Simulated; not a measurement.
# AlNi3 (Pm-3m): notebook

The runs below take AlNi3 through band structure, with revPBE, BLYP.

All numbers are computed with an electronic-structure code; they aren't measurements. Logs are shortened: lines on timing, memory, paths and dates and some standing lists are left out, and cuts for length are marked.

## 1. The crystal as given

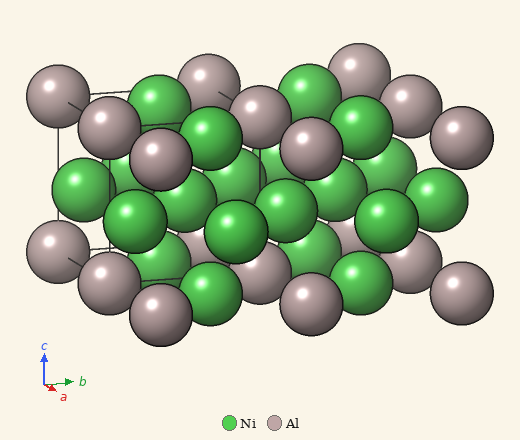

The structure, seen slightly off an axis (nickel green, aluminium light grey).

The cell is a database's computed one.

## 2. Band structure, revPBE, collinear spin, ferromagnetic start

input.yaml

```yaml
crystal:
  lattice:
    - [3.5230547267, 0.0, 0.0]
    - [0.0, 3.5230547267, 0.0]
    - [0.0, 0.0, 3.5230547267]
  atoms:
    - { symbol: Ni, position: [0.5, 0.5, 0.0], spin: 1.0 }
    - { symbol: Ni, position: [0.5, 0.0, 0.5], spin: 1.0 }
    - { symbol: Ni, position: [0.0, 0.5, 0.5], spin: 1.0 }
    - { symbol: Al, position: [0.0, 0.0, 0.0] }
hamiltonian:
  xc: revpbe
  pseudopotentials: { kind: paw }
magnetization:
  spin_polarized: true
kpoints:
  mp_grid: { grid: [8, 8, 8] }
  band_path:
    path:
      - [[0.0, 0.0, 0.0], [0.0, 0.5, 0.0], [0.5, 0.5, 0.0], [0.0, 0.0, 0.0], [0.5, 0.5, 0.5], [0.0, 0.5, 0.0]]
      - [[0.5, 0.5, 0.0], [0.5, 0.5, 0.5]]
    npoints: 14
scf:
  occupations: { method: fermi_dirac, width: 0.05 }
  n_extra_bands: 10
output:
  forces: true
  stress: true
  eigenvalues: true
  fatbands: true
```

Potentials or basis: built-in PAW.

Launch:

```sh
$ dft run input.yaml --threads 2 --pin off --max-ram 5632MiB --backend cpu --events-out ev --progress --plain --runs-dir out
```

What it wrote:

```text
Warning: RAYON_NUM_THREADS=2 ignored (pool sized by the plan → 2); use --threads N
scf.n_extra_bands = 10 over 29 filled bands (N_el = 57.0): the run solves 39 bands
Engine: dft, x86_64-unknown-linux-gnu
Pseudopotentials: kind: paw
Pseudopotential: Ni, paw, valence charge 18, recommended cutoff 420 eV (normal), Ni.paw
Pseudopotential: Al, paw, valence charge 3, recommended cutoff 420 eV (normal), Al.paw
Functional definition: revPBE
  parameter kappa = 1.245
  parameter beta = 0.06672455060314922
  exchange = pbe_x(kappa = kappa, mu = beta*pi^2/3)
  correlation = pbe_c(beta = beta)
Crystal: 4 atoms, lattice volume = 43.728 Å³
Basis set: ecut = 420 eV, 847 PW (Γ), exchange–correlation on 48×48×48 points (8 copies of the dense FFT grid, shifted against one another)
Bands: 39, of which v1, the nominal top of the filled ones, is band 29 counted from 1 (28 counted from 0)
Symmetry: 48 space group operations
Space group: Pm-3m (ITA 221), of the structure as read, at distance tolerance 3.5e-5 Å
Magnetic group: BNS 221.92 (UNI 1594), of the structure as read, at distance tolerance 3.5e-5 Å
k-points: 35 of 512
Non-local potential: Ni, projectors of the file, l = 0: 3, l = 1: 2, l = 2: 3, l = 3: 1
Non-local potential: Al, projectors of the file, l = 0: 2, l = 1: 2, l = 2: 1
PAW form: soft (Blöchl's): semilocal exchange-correlation on the pseudo side does not see the compensation charge
PAW frozen core: Ni, regenerated for the run's functional, and the local potential with it (the file was generated under x = pbe(κ = 0.804, μ = 0.2195149727645171), c = pbe(β = 0.06672455060314922))
PAW frozen core: Al, regenerated for the run's functional, and the local potential with it (the file was generated under x = pbe(κ = 0.804, μ = 0.2195149727645171), c = pbe(β = 0.06672455060314922))
PAW one-centre angular grid: Ni, 590 points (default); XC on 64 Gauss nodes
PAW one-centre angular grid: Al, 110 points (default); XC on 64 Gauss nodes
Initial density: superposition of atomic densities (chi_scale 0.1, normalization cell)
Starting moments: Σ|m| = 3 μB on 3 of 4 sites
Initial wavefunctions: pseudopotential atomic-orbital guess
Functional: x = revpbe(κ = 1.245, μ = 0.2195149727645171), c = pbe(β = 0.06672455060314922)
SCF iter   1: F=—  HF=-18068.493443 eV  |F-HF|=—  |Δ(HF+E_count)|=         —  Δρ=1.11e-1 (↑1.11e-1 ↓4.25e-2)  dr2=2.29e0  dr2_m=1.91e0  M=1.031 μB ∫|m|=1.280 μB  β_m=0.30  ethr=3.10e-3  ⟨swp⟩=5.9  Hψ=10541  notcnv=0  defer=9
Mixer restart at iter 1: flushing history
preconditioner: auto → Kerker (q_TF=auto, 2.852 Å⁻¹)  [metal: Δε(μ)=0.008 eV  Ē_g=10.108 eV  σ=0.050 eV  W_gap=0.04  n_scr=18 (ndim 8)  ℏωp=32.3 eV  f_vac=0.000  D(μ)=3.01/eV (n_scr^D=26)]
spin=Collinear: Kerker preconditioning applied to the charge; magnetization (m = ρ↑ − ρ↓) channel mixes plain (no charge-response kernel on spin).
SCF iter   2: F=—  HF=-18067.916797 eV  |F-HF|=—  |Δ(HF+E_count)|=   5.77e-1  Δρ=6.69e-2 (↑3.90e-2 ↓6.69e-2)  dr2=4.15e-1  dr2_m=1.03e0  M=0.993 μB ∫|m|=1.211 μB  β_m=0.40  ethr=3.10e-3  ⟨swp⟩=2.2  Hψ=4497  notcnv=0  defer=247
SCF iter   3: F=—  HF=-18069.476114 eV  |F-HF|=—  |Δ(HF+E_count)|=    1.56e0  Δρ=4.91e-2 (↑2.33e-2 ↓4.91e-2)  dr2=4.08e-1  dr2_m=4.84e-1  M=0.909 μB ∫|m|=1.138 μB  β_m=0.61  ethr=7.28e-4  ⟨swp⟩=2.1  Hψ=4140  notcnv=0  defer=244
SCF iter   4: F=—  HF=-18071.163540 eV  |F-HF|=—  |Δ(HF+E_count)|=    1.69e0  Δρ=3.11e-2 (↑1.21e-2 ↓3.11e-2)  dr2=6.98e-1  dr2_m=4.07e-2  M=0.707 μB ∫|m|=0.914 μB  β_m=0.78  ethr=7.15e-4  ⟨swp⟩=3.1  Hψ=4733  notcnv=0  defer=248
SCF iter   5: F=—  HF=-18071.072546 eV  |F-HF|=—  |Δ(HF+E_count)|=   9.10e-2  Δρ=1.55e-2 (↑7.28e-3 ↓1.55e-2)  dr2=1.06e-1  dr2_m=8.09e-3  M=0.663 μB ∫|m|=0.842 μB  β_m=0.89  ethr=7.15e-4  ⟨swp⟩=3.0  Hψ=4834  notcnv=0  defer=251
SCF iter   6: F=—  HF=-18071.119431 eV  |F-HF|=—  |Δ(HF+E_count)|=   4.69e-2  Δρ=1.33e-3 (↑1.20e-3 ↓1.33e-3)  dr2=3.95e-3  dr2_m=2.11e-5  M=0.706 μB ∫|m|=0.894 μB  β_m=0.95  ethr=1.85e-4  ⟨swp⟩=2.2  Hψ=4498  notcnv=0  defer=258
SCF iter   7: F=—  HF=-18071.119308 eV  |F-HF|=—  |Δ(HF+E_count)|=   1.23e-4  Δρ=7.82e-4 (↑6.02e-4 ↓7.82e-4)  dr2=5.10e-4  dr2_m=4.98e-6  M=0.716 μB ∫|m|=0.905 μB  β_m=0.97  ethr=6.93e-6  ⟨swp⟩=2.3  Hψ=3527  notcnv=0  defer=258
SCF iter   8: F=—  HF=-18071.119288 eV  |F-HF|=—  |Δ(HF+E_count)|=   2.01e-5  Δρ=4.63e-4 (↑2.37e-4 ↓4.63e-4)  dr2=1.38e-4  dr2_m=5.71e-6  M=0.718 μB ∫|m|=0.907 μB  β_m=0.99  ethr=8.95e-7  ⟨swp⟩=2.0  Hψ=3867  notcnv=0  defer=258
SCF iter   9: F=—  HF=-18071.119287 eV  |F-HF|=—  |Δ(HF+E_count)|=   3.23e-7  Δρ=7.14e-5 (↑1.66e-5 ↓7.14e-5)  dr2=1.81e-6  dr2_m=3.96e-7  M=0.719 μB ∫|m|=0.908 μB  β_m=0.99  ethr=2.42e-7  ⟨swp⟩=2.2  Hψ=3475  notcnv=0  defer=258
SCF iter  10: F=—  HF=-18071.119306 eV  |F-HF|=—  |Δ(HF+E_count)|=   1.83e-5  Δρ=3.52e-5 (↑2.58e-5 ↓3.52e-5)  dr2=1.17e-6  dr2_m=1.03e-8  M=0.719 μB ∫|m|=0.909 μB  β_m=1.00  ethr=3.17e-9  ⟨swp⟩=2.0  Hψ=4524  notcnv=0  defer=258
SCF iter  11: F=—  HF=-18071.119306 eV  |F-HF|=—  |Δ(HF+E_count)|=   9.63e-8  Δρ=2.44e-5 (↑1.74e-5 ↓2.44e-5)  dr2=5.21e-7  dr2_m=5.38e-9  M=0.719 μB ∫|m|=0.909 μB  β_m=1.00  ethr=2.05e-9  ⟨swp⟩=1.0  Hψ=2730  notcnv=0  defer=258
SCF iter  12: F=—  HF=-18071.119306 eV  |F-HF|=—  |Δ(HF+E_count)|=   6.25e-8  Δρ=5.84e-6 (↑2.90e-6 ↓5.84e-6)  dr2=2.19e-8  dr2_m=9.47e-10  M=0.719 μB ∫|m|=0.909 μB  β_m=0.93  ethr=9.14e-10  ⟨swp⟩=2.1  Hψ=3446  notcnv=0  defer=258
SCF iter  13: F=-18071.119306 eV  HF=-18071.119306 eV  |F-HF|=2.89e-9  |Δ(HF+E_count)|=   2.48e-9  Δρ=2.14e-6 (↑1.30e-6 ↓2.14e-6)  dr2=3.56e-9  dr2_m=7.57e-11  M=0.719 μB ∫|m|=0.909 μB  ethr=3.84e-11  ⟨swp⟩=7.5  Hψ=11926  notcnv=0
SCF 1 converged in 13 iterations: F = -18071.119306 eV  dr2 = 3.56e-9
NSCF: frozen V_eff on 86 k-points
SCF converged after 13 iterations
Magnetization: 0.7187 μB (28.8594 up, 28.1406 down)
Absolute magnetization: 0.9093 μB (∫|ρ↑−ρ↓|, with the PAW one-centre terms)
Spin contamination: 0.0146 ħ² per cell (⟨S²⟩ above its minimum at these occupations)
Per-site moments (μB) at R_I (Å): [(0.2674982825882724, 1.0276100536931165), (0.2674982825882721, 1.0276100536931165), (0.267498282588272, 1.0276100536931165), (-0.016777344902682303, 1.0276100536931165)]
Free energy (F): -18071.119306 eV
Harris-Foulkes:  -18071.119306 eV  (|F-HF|=2.89e-9)
Internal energy: -18071.091318 eV  (E = F + TS)
E sigma→0 (E₀):  -18071.105312 eV
Entropy (-TS):   -0.027987 eV (-6.997 meV/atom)
Fermi energy:    16.572661 eV
--- Per-component energies (eV) ---
  E_band       = -897.223097
  E_kinetic    = 878.630060
  E_local      = -11867.885276  (includes V_loc(G=0)·N_el)
  E_nonlocal   = 1916.071053
  E_hartree    = 5059.610343
  E_xc         = -297.820513
  E_vxc        = -361.504064  (∫ρ·V_xc dr)
  E_paw        = -5371.410407  (= ΣΔE_a)
  E_vpaw       = -1581.765853  (= ΣTr[D̂ρ^β])
  E_aug_tail   = 0.001771  (compensation charges beyond the density's cutoff)
  E_ewald      = -8388.179542
  E_core_change = -0.108807  (= ΣΔE_core)
  E_smearing   = -0.027987  (= −TS)
  E_closure    = 0.000000  (closes the sum)
  Σ components = -18071.119306   (vs F -18071.119306, Δ=0.00e0)
--- Forces (eV/Å), atoms counted from 1 ---
  atom   1  Ni     0.00000000     0.00000000     0.00000000
  atom   2  Ni     0.00000000    -0.00000000    -0.00000000
  atom   3  Ni     0.00000000     0.00000000     0.00000000
  atom   4  Al    -0.00000000     0.00000000    -0.00000000
  max |Σ_I F_I| component: 3.22e-28 eV/Å
--- Stress (GPa, compression-positive) ---
       10.979705       0.000000       0.000000
        0.000000      10.979705       0.000000
        0.000000       0.000000      10.979705
  P = ⅓ Tr σ = 10.9797 GPa (109.797 kbar)
--- Band table (eV; the first three rows and the last of 70) ---
  k-point 0 ↑: bands = ["-86.7269", "-86.6939", "-86.6939", "-47.1235", "-47.1235", "-47.1235", "-47.0410", "-47.0410", "-47.0410", "-46.9746", "-46.9746", "-46.9746", "6.3456", "12.0449", "12.7394", "12.7394", "13.1110", "13.1110", "13.1110", "15.1321", "15.1321", "15.1321", "15.9887", "15.9887", "16.3063", "16.4957", "16.4957", "16.4957", "17.3977", "17.3977", "17.3977", "23.2488", "23.2488", "24.1601", "29.0462", "29.0462", "29.0462", "30.7812", "30.7812"]
  k-point 1 ↑: bands = ["-86.7258", "-86.6950", "-86.6939", "-47.1203", "-47.1203", "-47.1183", "-47.0418", "-47.0418", "-47.0412", "-46.9804", "-46.9770", "-46.9770", "6.5408", "12.0985", "12.6248", "12.8634", "13.1443", "13.1443", "13.1570", "15.0225", "15.0225", "15.0815", "15.8672", "15.9906", "16.1046", "16.1046", "16.2339", "16.4959", "16.6997", "18.0403", "18.0403", "23.2284", "23.7030", "24.9012", "28.0539", "28.0539", "28.5078", "30.0041", "30.1482"]
  k-point 2 ↑: bands = ["-86.7227", "-86.6981", "-86.6938", "-47.1118", "-47.1118", "-47.1035", "-47.0446", "-47.0446", "-47.0417", "-46.9964", "-46.9827", "-46.9827", "7.1157", "11.8195", "12.5392", "13.2021", "13.2349", "13.2349", "13.2798", "14.7583", "14.7583", "14.9476", "15.3590", "15.6711", "15.6711", "15.8787", "15.9465", "16.0698", "16.4964", "19.1973", "19.1973", "23.1706", "23.9911", "26.0013", "26.0013", "26.6794", "27.9803", "28.6509", "30.8234"]
  k-point 34 ↓: bands = ["-86.3654", "-86.3654", "-86.3654", "-46.8118", "-46.8118", "-46.8118", "-46.7782", "-46.6844", "-46.6844", "-46.6844", "-46.5894", "-46.5894", "10.8013", "12.6461", "12.6461", "12.6461", "14.3723", "14.3723", "14.3723", "14.7058", "14.7058", "14.7058", "15.3656", "15.3656", "15.3656", "15.6523", "15.6523", "16.2387", "16.7049", "16.7049", "16.7049", "20.2791", "20.9167", "20.9167", "20.9167", "34.8655", "34.8655", "36.8002", "36.8002"]
```

It took 3.1 s on 2 threads of AMD EPYC 9R45 (Zen 5), shared host; peak memory 0.49 GiB.

Results:

| Item | Value |
| --- | --- |
| Free energy | -18071.1193 eV |
| Pressure | 11.0 GPa |
| Band gap on the k mesh | none (metal or under the smearing width) |
| Net moment | 0.72 μB per cell |
| Absolute moment | 0.91 μB per cell |
| Site moments | Ni +0.27; Al -0.02 μB |

Levels at the corners of the path, in eV from the Fermi level:
Spin up:
```tsv
point	band 25	band 26	band 27	band 28	band 29	band 30	band 31	band 32	band 33	band 34
Γ	-0.27	-0.08	-0.08	-0.08	0.83	0.83	0.83	6.68	6.68	7.59
X	-1.27	-1.22	-1.09	-0.52	-0.08	5.63	5.63	5.64	5.64	6.49
M	-1.36	-1.26	-1.02	-1.00	-0.61	0.87	0.87	8.26	8.26	8.37
Γ	-0.27	-0.08	-0.08	-0.08	0.83	0.83	0.83	6.68	6.68	7.59
R	-1.36	-1.11	-1.11	-0.31	-0.26	-0.26	-0.26	3.61	4.13	4.13
X	-1.27	-1.22	-1.09	-0.52	-0.08	5.63	5.63	5.64	5.64	6.49
M	-1.36	-1.26	-1.02	-1.00	-0.61	0.87	0.87	8.26	8.26	8.37
R	-1.36	-1.11	-1.11	-0.31	-0.26	-0.26	-0.26	3.61	4.13	4.13
```
Spin down:
| point | band 25 | band 26 | band 27 | band 28 | band 29 | band 30 | band 31 | band 32 |
| --- | --- | --- | --- | --- | --- | --- | --- | --- |
| Γ | 0.03 | 0.38 | 0.38 | 0.38 | 0.78 | 0.78 | 0.78 | 6.77 |
| X | -0.95 | -0.95 | -0.85 | -0.33 | 0.38 | 5.68 | 5.68 | 5.69 |
| M | -1.18 | -1.14 | -0.81 | -0.60 | -0.47 | 1.17 | 1.17 | 8.30 |
| Γ | 0.03 | 0.38 | 0.38 | 0.38 | 0.78 | 0.78 | 0.78 | 6.77 |
| R | -1.21 | -0.92 | -0.92 | -0.33 | 0.13 | 0.13 | 0.13 | 3.71 |
| X | -0.95 | -0.95 | -0.85 | -0.33 | 0.38 | 5.68 | 5.68 | 5.69 |
| M | -1.18 | -1.14 | -0.81 | -0.60 | -0.47 | 1.17 | 1.17 | 8.30 |
| R | -1.21 | -0.92 | -0.92 | -0.33 | 0.13 | 0.13 | 0.13 | 3.71 |

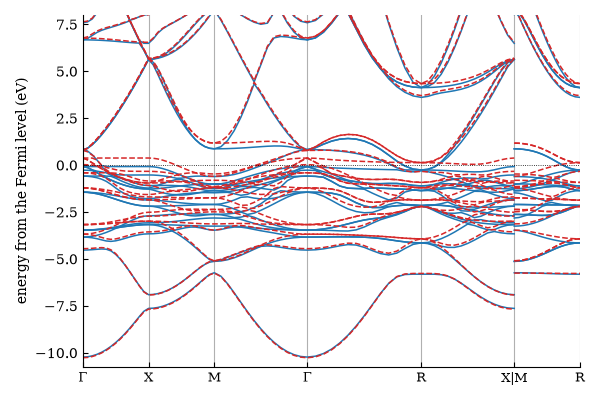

Bands along the path; spin up solid blue, spin down dashed red. Deeper bands lie below the picture.

Caveat: the PAW data sets come from PBE, with cores solved anew for the run's functional, which leaves a small shift of forces and pressure.

## 3. Band structure, BLYP, collinear spin, ferromagnetic start

input.yaml: that of step 2 with these lines changed.

```diff
@@ -11,3 +11,3 @@
 hamiltonian:
-  xc: revpbe
+  xc: blyp
   pseudopotentials: { kind: paw }
```

Potentials or basis: built-in PAW.

Launch:

```sh
$ dft run input.yaml --threads 2 --pin off --max-ram 5632MiB --backend cpu --events-out ev --progress --plain --runs-dir out
```

Wall time 3.5 s (2 threads of AMD EPYC 9R45 (Zen 5), shared host); peak memory 0.49 GiB.

Results (log left out):

| Item | Value |
| --- | --- |
| Free energy | -18086.9212 eV |
| Pressure | 14.6 GPa |
| Band gap on the k mesh | none (metal or under the smearing width) |
| Net moment | 0.64 μB per cell |
| Absolute moment | 0.79 μB per cell |
| Site moments | Ni +0.23; Al -0.01 μB |

Levels at the corners of the path, in eV from the Fermi level:
Spin up:
```
point  band 25  band 26  band 27  band 28  band 29  band 30  band 31  band 32  band 33  band 34
    Γ    -0.25    -0.04    -0.04    -0.04     0.92     0.92     0.92     6.78     6.78     7.55
    X    -1.26    -1.23    -1.09    -0.54    -0.04     5.69     5.69     5.72     5.72     6.69
    M    -1.37    -1.27    -1.01    -1.00    -0.58     0.91     0.91     8.33     8.33     8.41
    Γ    -0.25    -0.04    -0.04    -0.04     0.92     0.92     0.92     6.78     6.78     7.55
    R    -1.38    -1.12    -1.12    -0.23    -0.23    -0.23    -0.05     3.55     4.14     4.14
    X    -1.26    -1.23    -1.09    -0.54    -0.04     5.69     5.69     5.72     5.72     6.69
    M    -1.37    -1.27    -1.01    -1.00    -0.58     0.91     0.91     8.33     8.33     8.41
    R    -1.38    -1.12    -1.12    -0.23    -0.23    -0.23    -0.05     3.55     4.14     4.14
```
Spin down:
```csv
point,band 26,band 27,band 28,band 29,band 30,band 31
Γ,0.35,0.35,0.35,0.90,0.90,0.90
X,-0.99,-0.88,-0.37,0.35,5.74,5.74
M,-1.17,-0.85,-0.63,-0.46,1.17,1.17
Γ,0.35,0.35,0.35,0.90,0.90,0.90
R,-0.96,-0.96,-0.06,0.10,0.10,0.10
X,-0.99,-0.88,-0.37,0.35,5.74,5.74
M,-1.17,-0.85,-0.63,-0.46,1.17,1.17
R,-0.96,-0.96,-0.06,0.10,0.10,0.10
```

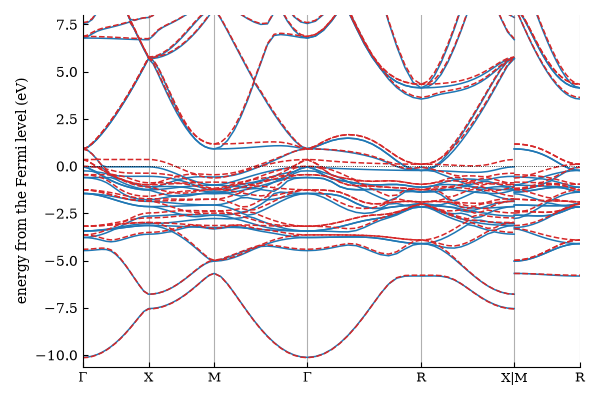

Bands along the path; spin up solid blue, spin down dashed red. Deeper bands lie below the picture.

Caveat: the PAW data sets come from PBE, with cores solved anew for the run's functional, which leaves a small shift of forces and pressure.
